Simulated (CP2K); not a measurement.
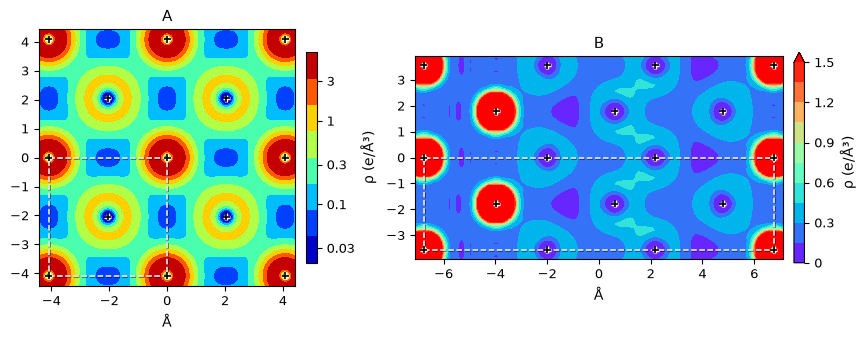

The valence pseudo-density of 2 systems, each on a plane through atoms (crosses mark nuclei in the plane).

Level of theory: Kohn-Sham DFT of a periodic cell, PBEsol, GTH-PBE with UZH-TZVP basis (CP2K).

System 1: TiSi₂, the (100) plane of the conventional cell. Space group Cmcm; a cell that goes back to a database of computed crystals (as listed there, or changed since), not necessarily the ambient phase; not relaxed (largest force 0.3 eV/Å).

```
Ti Si
1.0
     0.89196    3.41567    0.00000
   -13.07994    3.41567    0.00000
     0.00000    0.00000    3.56517
Ti Si
4 8
Direct
  0.00000 0.89688 0.25000
  0.50000 0.39688 0.25000
  0.00000 0.10312 0.75000
  0.50000 0.60312 0.75000
  0.00000 0.24969 0.25000
  0.50000 0.74969 0.25000
  0.00000 0.75031 0.75000
  0.50000 0.25031 0.75000
  0.00000 0.55825 0.25000
  0.50000 0.05825 0.25000
  0.00000 0.44175 0.75000
  0.50000 0.94175 0.75000
```

System 2: Cd₃Se, the (001) plane of the conventional cell. Space group I4/mmm; a cell that goes back to a database of computed crystals (as listed there, or changed since), not necessarily the ambient phase; computed pressure about −3 GPa in this cell.

Question: Which map belongs to which system?

Answer: Panel A is system 2, Cd₃Se: the plane holds Cd and Se. Cd–Se (2.89 Å): ρ is about 0.24 e/Å³ halfway. Panel B is system 1, TiSi₂: the plane holds Ti and Si. Si–Si (2.38 Å): ρ is about 0.45 e/Å³ halfway.

Run times: of two timed runs behind this (PBEsol single point; inputs of 4 to 6 atoms), the shorter took 75 s of wall time and the longer 1.7 min, on 3 MPI ranks of Arm Neoverse V1. Launch command of the longer: `OMP_NUM_THREADS=1 mpirun -n 3 cp2k.psmp -i tisi2_scf.inp -o tisi2_scf.out`. The hosts were shared with other jobs.
